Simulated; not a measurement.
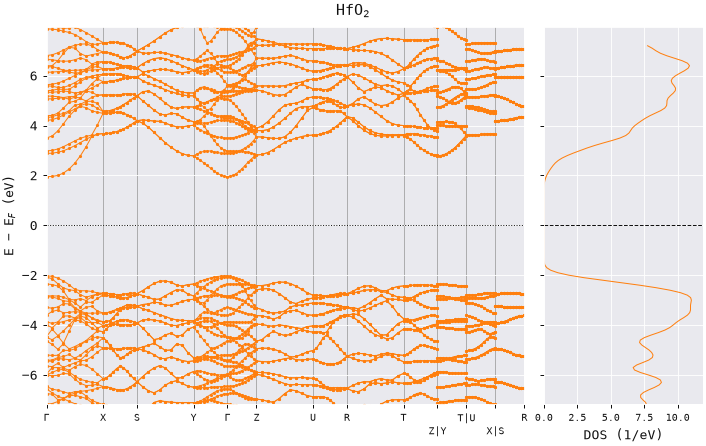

Band structure and density of states. Energies are counted from the Fermi level. The DOS curve is built from the levels of the k mesh with Gaussians 0.55 eV wide, which also blur the band edges; ripples of that width can come from the mesh.

This input was run:

```yaml
crystal:
  lattice:
    - [5.556395, 0.0, 0.0]
    - [0.0, 3.333597, 0.0]
    - [0.0, 0.0, 6.504995]
  atoms:
    - { symbol: Hf, position: [0.748682, 0.75, 0.607871] }
    - { symbol: Hf, position: [0.251318, 0.25, 0.392129] }
    - { symbol: Hf, position: [0.248682, 0.75, 0.892129] }
    - { symbol: Hf, position: [0.751318, 0.25, 0.107871] }
    - { symbol: O, position: [0.639499, 0.25, 0.4234] }
    - { symbol: O, position: [0.360501, 0.75, 0.5766] }
    - { symbol: O, position: [0.139499, 0.25, 0.0766] }
    - { symbol: O, position: [0.860501, 0.75, 0.9234] }
    - { symbol: O, position: [0.520794, 0.25, 0.841453] }
    - { symbol: O, position: [0.479206, 0.75, 0.158547] }
    - { symbol: O, position: [0.020794, 0.25, 0.658547] }
    - { symbol: O, position: [0.979206, 0.75, 0.341453] }
hamiltonian:
  xc: r2scan
  pseudopotentials: { kind: paw }
kpoints:
  mp_grid: { grid: [5, 8, 4] }
  band_path:
    path:
      - [[0.0, 0.0, 0.0], [0.0, -0.5, 0.0], [-0.5, -0.5, 0.0], [-0.5, 0.0, 0.0], [0.0, 0.0, 0.0], [0.0, 0.0, -0.5], [0.0, -0.5, -0.5], [-0.5, -0.5, -0.5], [-0.5, 0.0, -0.5], [0.0, 0.0, -0.5]]
      - [[-0.5, 0.0, 0.0], [-0.5, 0.0, -0.5]]
      - [[0.0, -0.5, -0.5], [0.0, -0.5, 0.0]]
      - [[-0.5, -0.5, 0.0], [-0.5, -0.5, -0.5]]
    npoints: 10
scf:
  occupations: { method: fermi_dirac, width: 0.05 }
  n_extra_bands: 30
output:
  forces: true
  stress: true
  eigenvalues: true
  fatbands: false
```

System: HfO2, space group Pnma (No. 62), 12 atoms in the cell.

Computed with an electronic-structure code: r2SCAN, built-in PAW, no spin polarisation, no spin-orbit coupling, 5×8×4 k mesh, 500 eV cutoff, Fermi-Dirac smearing of 0.05 eV.

Question: Metal, semiconductor or insulator, and what is the gap?

Answer: The bands leave a gap. The gap along this path is 3.97 eV and direct: both edges lie at Γ.

Question: What are the direct gaps at S, U and X?

Answer: The direct gaps are 6.94 eV at S, 6.42 eV at U and 6.40 eV at X.

Question: How much do the top valence band and the lowest conduction band disperse along the path?

Answer: The top valence band spans 0.8 eV and the lowest conduction band 2.4 eV.

Spin-orbit coupling is left out, which matters for Hf. The PAW data sets were made with another functional. LDA, GGA and most meta-GGA functionals understate gaps. The cell is at −3 GPa in this functional. The usual form of HfO2 is monoclinic. In reduced coordinates of the cell that was run, X is (0, −0.5, 0), S is (−0.5, −0.5, 0), Y is (−0.5, 0, 0), Z is (0, 0, −0.5), U is (0, −0.5, −0.5), R is (−0.5, −0.5, −0.5) and T is (−0.5, 0, −0.5).

The r2SCAN band structure behind this (12 atoms in its input) took 47 s (wall time) on 4 threads of Intel Xeon at 2.7 GHz, with a peak memory of 1.4 GiB. Launch command: `dft run input.yaml --threads 4 --pin off --max-ram 11264MiB --backend cpu --events-out ev --progress --plain --runs-dir out`. The host was shared, so the time is rough. The program was a development build.
